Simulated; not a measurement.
System: SrZrO₃.

```cif
data_structure
_symmetry_space_group_name_H-M 'P 1'
_symmetry_Int_Tables_number 1
_cell_length_a 5.8124
_cell_length_b 5.8124
_cell_length_c 5.8124
_cell_angle_alpha 90.501
_cell_angle_beta 119.612
_cell_angle_gamma 119.811
_cell_volume 139.45
loop_
_atom_site_label
_atom_site_type_symbol
_atom_site_fract_x
_atom_site_fract_y
_atom_site_fract_z
_atom_site_occupancy
Sr1 Sr 0.48946 0.75000 0.23946 1
Sr2 Sr 0.51054 0.25000 0.76054 1
Zr1 Zr 0.00000 0.50000 0.50000 1
Zr2 Zr 0.00000 0.00000 0.00000 1
O1 O 0.91802 0.75000 0.66802 1
O2 O 0.08198 0.25000 0.33198 1
O3 O 0.50570 0.20149 0.20948 1
O4 O 0.00000 0.29498 0.79498 1
O5 O 0.00000 0.70502 0.20502 1
O6 O 0.50000 0.79498 0.79498 1
```

Space group P1; a structure from a database of computed crystals, not necessarily the ambient phase; changed on purpose from its base cell (one atom moved); not relaxed (largest force 0.4 eV/Å); computed pressure about 3 GPa in this cell.

The calculation used DFT PBE, scalar-relativistic, plane waves, PAW.

### What will maps of the valence pseudo-density and electron localisation function show?

Sr–O (2.63 Å): the density is about 0.2 e/Å³ at the midpoint; the ELF is about 0.05 at the midpoint; a closed-shell, largely ionic contact.

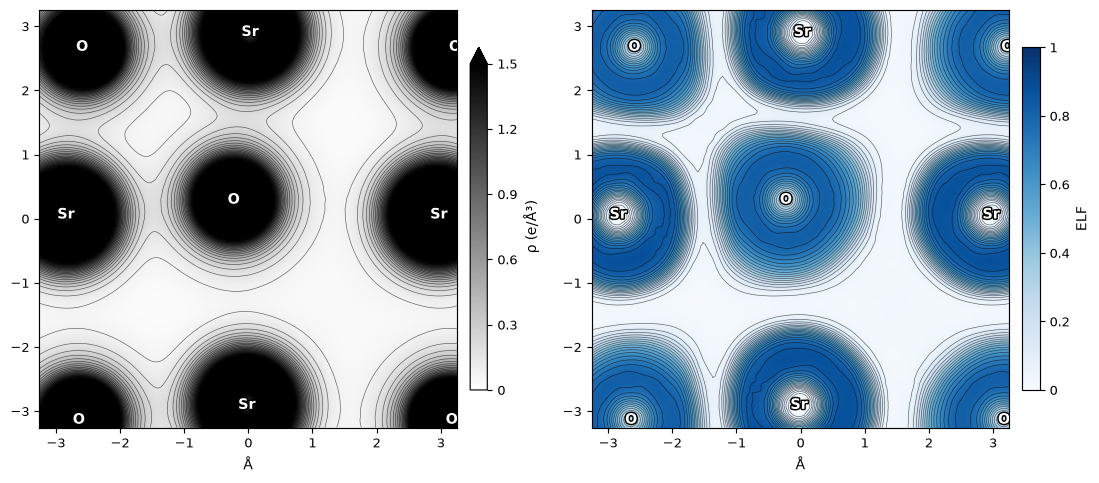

Computed valence pseudo-density and electron localisation function on the (011̄) plane of the conventional cell, in this order. 

The PBE single point behind this (10 atoms in its input) took 43 s of wall time on 2 threads of Intel Xeon Platinum 8375C (Ice Lake), with a peak memory of 0.82 GiB. Command: `dft run input.yaml --threads 2 --pin off --max-ram 3584MiB --backend cpu --events-out ev --progress --plain --runs-dir out`. The host was shared, and the program was a development build.
